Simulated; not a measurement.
# Calculations on Ti

Part 1: Relaxation

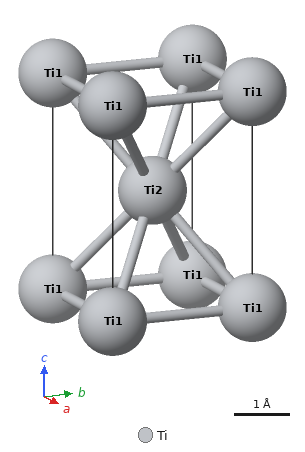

Crystalline Ti (set up in I4/mmm), before the relaxation. Style: ball-and-stick. Shown: the cell of the calculation, slightly off an axis.

Case: biaxial strain in the a-b plane of -2.0 %; c and atoms relaxed.

All numbers below come from DFT PBEsol, scalar-relativistic, plane waves, PAW.

Input
```yaml
crystal:
  lattice:
    - [1.9873627283, 1.9873627283, 0.0]
    - [-1.9873627283, 1.9873627283, 0.0]
    - [0.0, 0.0, 4.1045124103]
  atoms:
    - { symbol: Ti, position: [0.0, 0.0, 0.0] }
    - { symbol: Ti, position: [0.5, 0.5, 0.5] }
basis:
  ecutwfc: 420
kpoints:
  mp_grid: { grid: [18, 18, 14] }
hamiltonian:
  xc: pbesol
scf:
  occupations: { method: gaussian, width: 0.1 }
output:
  forces: true
  stress: true
  eigenvalues: true
relax:
  adjacent_minimum: "off"
  f_tol: 0.008
  max_steps: 40
  cell: { stress_tol: 0.015, fix: [a, b, gamma] }
```

Run as
```bash
dft run input.yaml --threads 1 --pin off --max-ram 2560MiB --backend cpu --events-out ev --progress --plain --runs-dir out
```

Where does the relaxation end?

Answer. Over 2 accepted moves (3 points after the start) the energy falls by 4.9 meV per cell of the calculation. All forces vanish by symmetry, so only the cell relaxes. The pressure goes from 3.41 to 1.13 GPa. The SCF was repeated once at an unchanged geometry on a basis and grid sized afresh for the cell, which shifted the energy by less than 0.05 meV per cell of the calculation at most. The atoms keep their places relative to the cell (all moves are under 0.005 Å). The drawn cell changes as follows: a = b unchanged at 2.811 Å, c 4.105 → 4.181 Å (+1.9 %); the volume changes by +1.9 %. Near-neighbour distances that change, for instance: Ti1–Ti2 2.857 → 2.885 Å. The space group stays I4/mmm (No. 139). The run took 15 s on 1 thread of AMD EPYC 9R45 96-Core Processor (Zen 5), on a shared host, peak memory 0.56 GiB.

After the run, drawn alike:

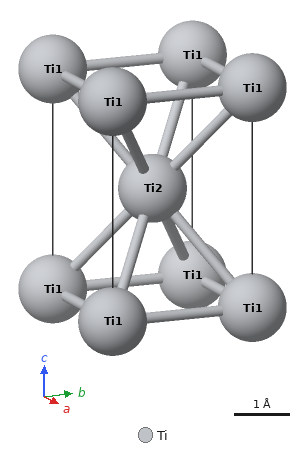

Part 2: Relaxation

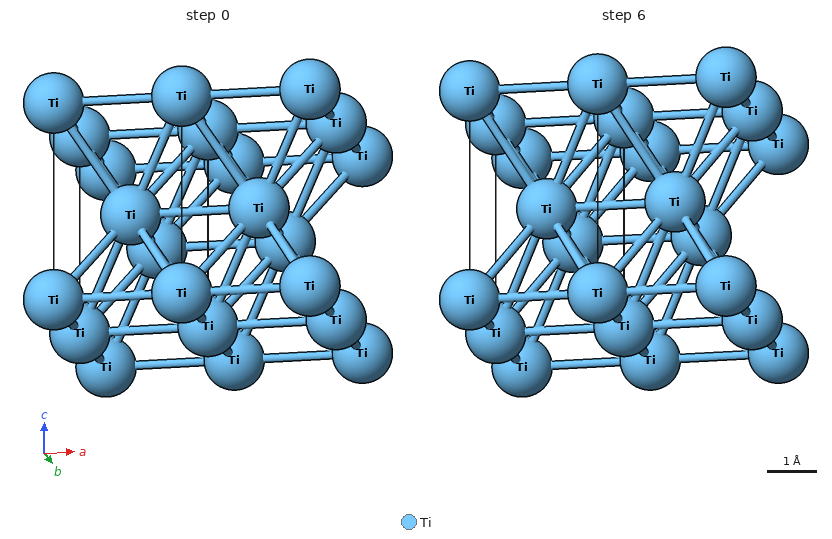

The structure of crystalline Ti (set up in I4/mmm) before (left) and after (right) a relaxation, at one scale.

Style: ball-and-stick. Shown: the cell of the calculation, repeated 2 × 2 × 1 with one cell outlined, from a free direction.

Case: biaxial strain in the a-b plane of -6.0 %; c and atoms relaxed.

Method: DFT PBEsol, scalar-relativistic, plane waves, PAW. (plane-wave cutoff 420 eV; k-point mesh 18 × 18 × 14; occupations gaussian; smearing width 0.1 eV; no spin polarisation; cell relaxed at fixed a, b, gamma; force threshold 0.008 eV/Å; at most 40 steps)

Question: Summarise the run.

Answer: No atom moves by more than 0.005 Å relative to the cell. Cell: a = b unchanged at 2.696 Å, c 4.202 → 4.459 Å (+6.1 %). Volume +6.1 %. Among the contacts that change: Ti–Ti 2.837 → 2.933 Å. The space group stays I4/mmm (No. 139). Over 4 accepted moves (6 points after the start) the energy falls by 56.4 meV per cell of the calculation. All forces vanish by symmetry, so only the cell relaxes. Pressure: 11.53 GPa at the start and 2.93 GPa at the end. At 2 points the geometry stayed and the basis and grid were re-selected for the new cell (energy shift of 0.5 meV per cell of the calculation at most each time).

Part 3: A change

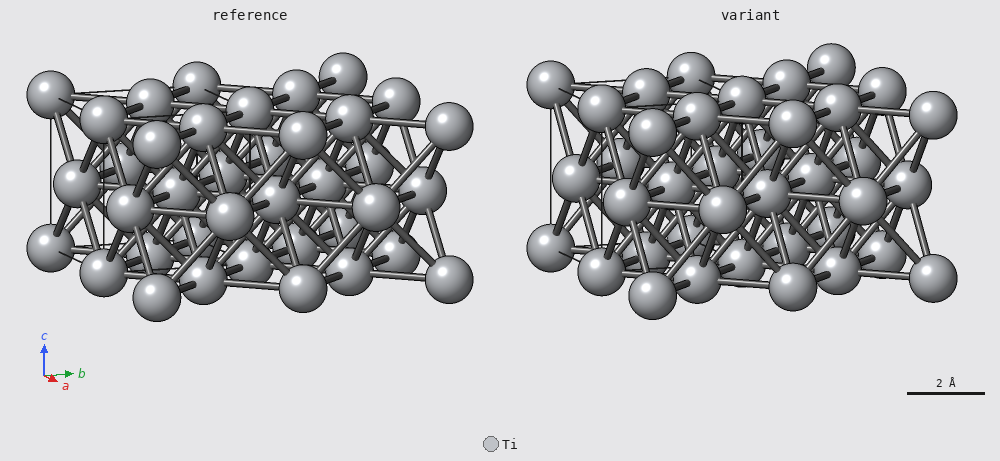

Left: crystalline Ti (set up in Fm-3m). Right: the same structure after one change, at the same scale. Style: ball-and-stick. Shown: the conventional cell (2 times the calculation's cell), repeated 2 × 2 × 1 with one cell outlined, slightly off an axis. Lengths and directions refer to the drawn axes.

These are results of DFT PBEsol, scalar-relativistic, plane waves, PAW, not measurements. Settings: plane-wave cutoff 420 eV; k-point mesh 18 × 18 × 14; occupations gaussian; smearing width 0.1 eV; no spin polarisation.

**What distinguishes the right structure from the left one?**

Biaxial strain in the a–b plane, −4.0 %, is applied. The c axis and the atoms are relaxed.

**And its effect?**

It costs 14.7 meV per atom. The pressure goes from 0.0 to 2.0 GPa. The principal stresses (compression positive) are 0.0 GPa along c and 3.0 GPa across it. The drawn cell changes as follows: a = b 4.056 → 3.894 Å (−4.0 %), c 4.056 → 4.321 Å (+6.5 %); the volume changes by −1.8 %. No atom moves by more than 0.005 Å relative to the cell. Some distances before and after: Ti–Ti 2.868 → 2.753 to 2.908 Å. The space group (tolerance 0.01 Å) goes from Fm-3m (No. 225) to I4/mmm (No. 139).

Part 4: Series

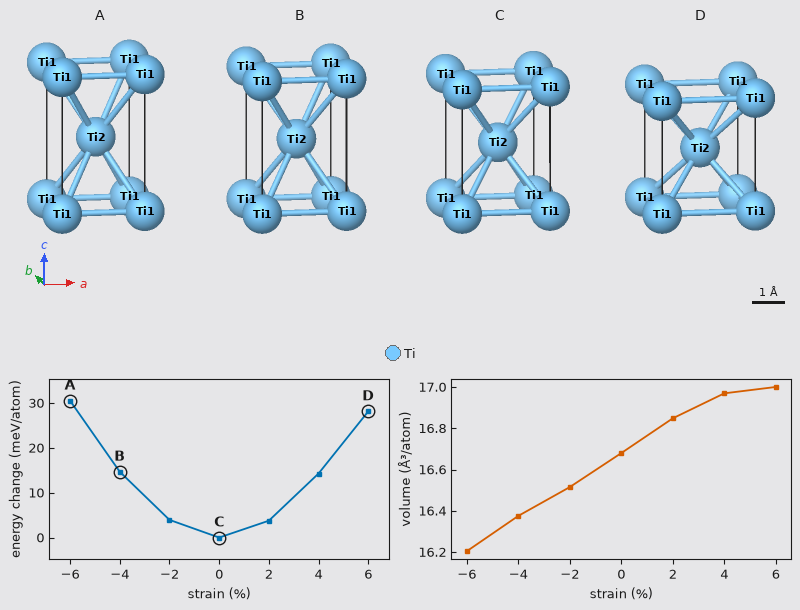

Members of a series of calculations on a crystal of Ti (set up in Fm-3m), marked on the first curve. The picture is a ball-and-stick view of the cell of the calculation, seen slightly off an axis.

The calculation used DFT PBEsol, scalar-relativistic, plane waves, PAW. Settings: plane-wave cutoff 420 eV; k-point mesh 18 × 18 × 14; occupations gaussian; smearing width 0.1 eV; no spin polarisation.

**Which kind of strain is it, and how does the structure respond?**

Biaxial strain in the a–b plane, c and atoms relaxed. A (strain −6.0 %): energy change 30.5 meV/atom, volume 16.20 Å³ per atom. B (strain −4.0 %): energy change 14.7 meV/atom, volume 16.38 Å³ per atom. C (strain 0.0 %): energy change 0.0 meV/atom, volume 16.68 Å³ per atom. D (strain 6.0 %): energy change 28.1 meV/atom, volume 17.00 Å³ per atom. The rest compares A with D. The drawn cell changes as follows: a = b 2.696 → 3.040 Å (+12.8 %), c 4.459 → 3.679 Å (−17.5 %); the volume changes by +4.9 %. Near-neighbour distances before and after: Ti–Ti 2.696 → 3.040 Å, Ti–Ti 2.933 → 2.829 Å.
